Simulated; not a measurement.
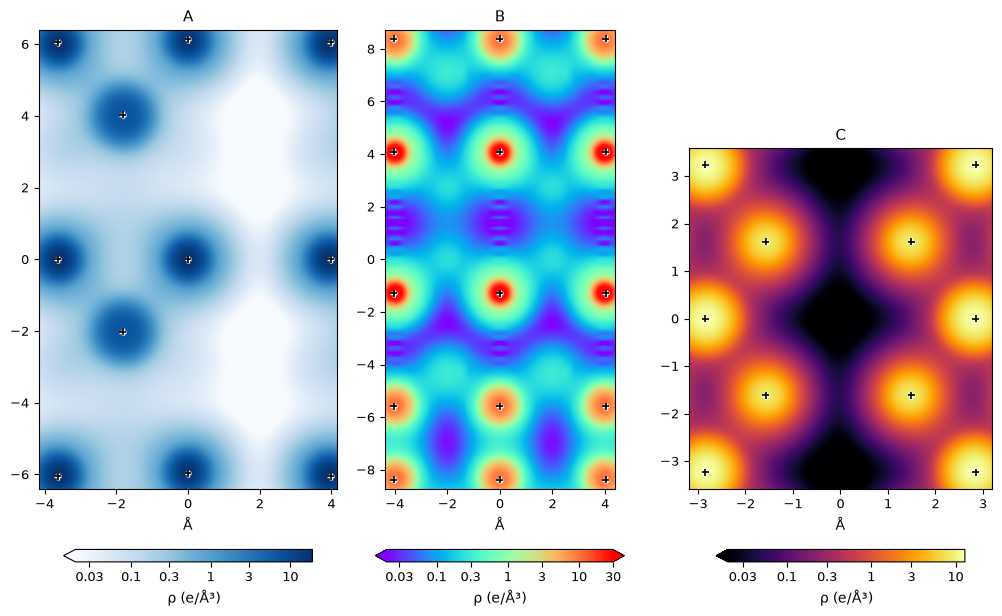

The valence charge density (pseudo) of 3 systems, each on a plane through atoms (crosses mark nuclei in the plane).

Computed with DFT PBE+D3(BJ), scalar-relativistic, plane waves, PAW.

System 1: SnO2, the (011) plane of the calculation cell. Space group Cm; a cell that goes back to a database of computed crystals (as listed there, or changed since), not necessarily the ambient phase; not relaxed (largest force 1.1 eV/Å); PAW files of the earlier set (soft_1).

```
Sn O
1.0
     3.23734    1.86908    4.29084
    -3.23734    1.86908    4.29084
     0.00000   -3.73816    4.29084
Sn O
4 8
Direct
  0.86719 0.86357 0.86357
  0.36718 0.36360 0.86358
  0.36718 0.86358 0.36360
  0.86719 0.36359 0.36359
  0.12460 0.61948 0.61948
  0.62454 0.11949 0.61947
  0.62454 0.61947 0.11949
  0.58722 0.61899 0.61899
  0.12458 0.11949 0.11949
  0.08717 0.11902 0.61899
  0.08717 0.61899 0.11902
  0.58721 0.11899 0.11899
```

System 2: InSe, the (010) plane of the conventional cell. Space group P6₃/mmc; PAW files of the earlier set (soft_1).

```xyz
8
Lattice="4.0318 0.0000 0.0000 -2.0159 3.4916 0.0000 0.0000 0.0000 16.7613" Properties=species:S:1:pos:R:3 pbc="T T T"
In    0.0000    2.3278    2.7933
In    2.0159    1.1639   11.1739
In    0.0000    2.3278    5.5874
In    2.0159    1.1639   13.9680
Se    0.0000    2.3278    9.8870
Se    2.0159    1.1639    1.5063
Se    0.0000    2.3278   15.2550
Se    2.0159    1.1639    6.8743
```

System 3: Te7Mo4 (cell charge +2, with a compensating background) (distorted or defective cell), the (110) plane of the calculation cell. Changed on purpose from its base cell (Te vacancy; atom 1 moved 0.000 of the way to it and +0.175 A across, host rigid); not relaxed (largest force 1.9 eV/Å); computed without spin polarisation; PAW files of the earlier set (soft_1).

```cif
data_structure
_symmetry_space_group_name_H-M 'P 1'
_symmetry_Int_Tables_number 1
_cell_length_a 6.9903
_cell_length_b 6.9903
_cell_length_c 7.6243
_cell_angle_alpha 90.000
_cell_angle_beta 90.000
_cell_angle_gamma 120.000
_cell_volume 322.64
loop_
_atom_site_label
_atom_site_type_symbol
_atom_site_fract_x
_atom_site_fract_y
_atom_site_fract_z
_atom_site_occupancy
Te1 Te 0.65221 0.30443 0.23858 1
Te2 Te 0.16667 0.83333 0.23858 1
Te3 Te 0.66667 0.83333 0.23858 1
Te4 Te 0.16667 0.33333 0.76142 1
Te5 Te 0.66667 0.33333 0.76142 1
Te6 Te 0.16667 0.83333 0.76142 1
Te7 Te 0.66667 0.83333 0.76142 1
Mo1 Mo 0.00000 0.50000 0.00000 1
Mo2 Mo 0.50000 0.50000 0.00000 1
Mo3 Mo 0.00000 0.00000 0.00000 1
Mo4 Mo 0.50000 0.00000 0.00000 1
```

> Match each panel to its system.

Panel A is system 3, Te7Mo4: the plane holds Te and Mo. Te–Mo (2.72 Å): ρ is about 0.45 e/Å³ halfway. Panel B is system 2, InSe: the plane holds In and Se. In–In (2.79 Å): ρ at the midpoint is about 0.34 e/Å³. Panel C is system 1, SnO2: the plane holds Sn and O. Sn–O (2.06 Å): ρ is about 0.65 e/Å³ halfway.

Wall time of the runs: PBE+D3(BJ) cell relaxation (8 atoms), 16 s on 4 threads of AMD EPYC 9R45 (Zen 5); PBE+D3(BJ) single point (2 runs, 11 to 12 atoms), 13 to 30 s each on 4 threads of Intel Xeon 6975P-C (Granite Rapids). Launch command: `dft run input.yaml --threads 4 --pin off --max-ram 8192MiB --backend cpu --events-out ev --progress --plain --runs-dir out`. This isn't a like-for-like benchmark. The machines were shared, so the times are rough. The program was a development build.
